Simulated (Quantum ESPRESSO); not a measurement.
# A series of single points on CuPd

System: CuPd (Cmmm, 2 atoms in the cell).
Method: Kohn-Sham DFT of a periodic cell, PBEsol, GBRV 1.5 PBEsol, no spin polarisation (Quantum ESPRESSO 7.5).

The 7 runs differ only in the geometry, by an even scaling of the cell at fixed fractional positions. The structure derives from a Materials Project entry.

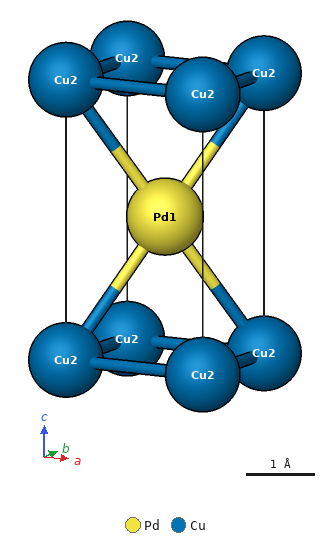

Figure 1. The structure of run 4 (ball-and-stick view of the cell of the calculation, seen slightly off an axis; atoms are numbered from 1 in the order of the input). An atom can appear more than once, as a periodic image.

### Input of run 4
```
&CONTROL
  calculation = 'scf'
  prefix = 'pwscf'
  outdir = './tmp'
  pseudo_dir = './pseudo'
  tstress = .true.
  disk_io = 'nowf'
/
&SYSTEM
  ibrav = 0
  nat = 2
  ntyp = 2
  ecutwfc = 56
  ecutrho = 448
  nbnd = 25
  occupations = 'smearing'
  smearing = 'fd'
  degauss = 0.00367493
/
&ELECTRONS
  conv_thr = 4d-10
  electron_maxstep = 120
  mixing_beta = 0.5
/
ATOMIC_SPECIES
Pd   106.4200 pd_pbesol_v1.4.uspp.F.UPF
Cu    63.5460 cu_pbesol_v1.2.uspp.F.UPF
CELL_PARAMETERS angstrom
   1.5173270000   -2.1969700000    0.0000000000
   1.5173270000    2.1969700000    0.0000000000
   0.0000000000    0.0000000000    4.1879990000
ATOMIC_POSITIONS crystal
Pd     0.5000000000    0.5000000000    0.5000000000
Cu     0.0000000000    0.0000000000    0.0000000000
K_POINTS automatic
11 11 7 0 0 0
```

Command:
```bash
OMP_NUM_THREADS=1 mpirun -n 2 pw.x -nk 2 -in pw.in > pw.out
```

Lattice vectors (Å) and fractional positions of run 4:
```
   1.517327   -2.196970    0.000000
   1.517327    2.196970    0.000000
   0.000000    0.000000    4.187999
Pd  0.500000  0.500000  0.500000
Cu  0.000000  0.000000  0.000000
```

Run 3 differs from it as follows:
```diff
-   1.5173270000   -2.1969700000    0.0000000000
-   1.5173270000    2.1969700000    0.0000000000
-   0.0000000000    0.0000000000    4.1879990000
+   1.5071432905   -2.1822247906    0.0000000000
+   1.5071432905    2.1822247906    0.0000000000
+   0.0000000000    0.0000000000    4.1598907772
```

### Results, with one run withheld

| run | volume per atom (Å³) | free energy per atom, from the lowest run given (meV) | pressure (GPa) |
| --- | --- | --- | --- |
| 1 | 13.123 | 0.38 | 1.90 |
| 2 | 13.402 | 0.00 | −1.91 |
| 3 | 13.682 | ? | ? |
| 4 | 13.961 | 17.19 | −8.18 |
| 5 | 14.240 | 33.32 | −10.73 |
| 6 | 14.519 | 53.64 | −12.98 |
| 7 | 14.798 | 77.62 | −14.95 |

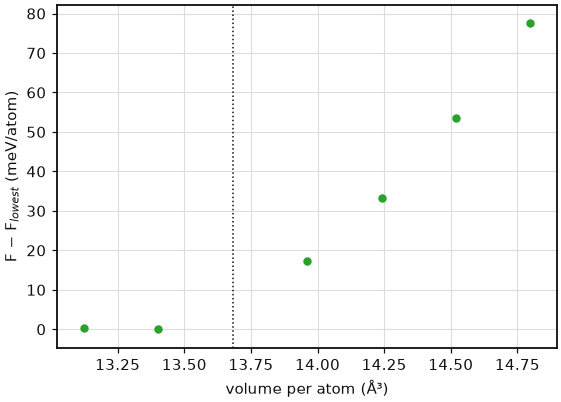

Figure 2. Free energy per atom of the runs given; the dotted line marks run 3.

Fit the runs given and predict run 3.

A cubic polynomial in V^(−2/3) (the Birch–Murnaghan form), fitted to the 6 runs given, misses them by at most 0.01 meV per atom. With x = V^(−2/3) − 0.17227 Å⁻², it reads F = 18.443 − 6220.5 x + 4.9556e+05 x² + 1.8079e+06 x³ (meV per atom). At run 3 it gives 5.87 meV per atom, and the run itself gives 5.85. The slope of the fit gives a pressure −dF/dV of −5.01 GPa there, and the run prints −5.25 GPa. The two needn't agree exactly: the fit is approximate, and the printed stress carries an error of its own. The fit has its minimum at 13.277 Å³ per atom, where V d²F/dV² gives 180 GPa. Cell shape and fractional positions are held, so this is the stiffness under even scaling; the relaxed bulk modulus wasn't computed.

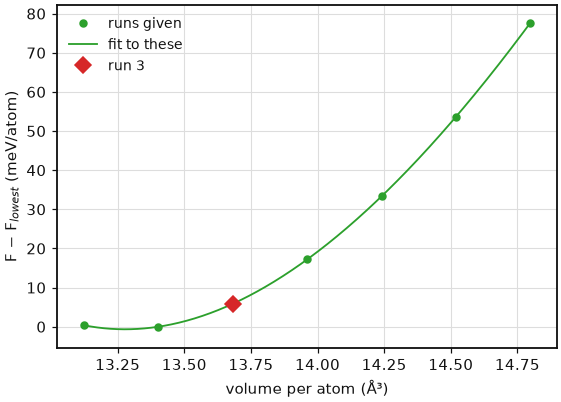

Figure 3. The fit and the withheld run.

### Some lines of the output (run 3)
```
[...]
     total energy              =    -602.14309815 Ry
     total energy              =    -602.15341110 Ry
     total energy              =    -602.15506989 Ry
     total energy              =    -602.15560177 Ry
     total energy              =    -602.15562705 Ry
     total energy              =    -602.15563531 Ry
     total energy              =    -602.15563599 Ry
     total energy              =    -602.15563602 Ry
     total energy              =    -602.15563603 Ry
     the Fermi energy is    16.5143 ev
!    total energy              =    -602.15563603 Ry
     The total energy is F=E-TS. E is the sum of the following terms:
     Computing stress (Cartesian axis) and pressure
          total   stress  (Ry/bohr**3)                   (kbar)     P=      -52.48
```

Notes on the run: negative rho.

Cost: 7 timed runs behind this (PBEsol single point; inputs of 2 atoms) needed 19 s of wall time each, on 2 MPI ranks of AMD EPYC 9R45 (Zen 5). The hosts were shared, so the times are rough.
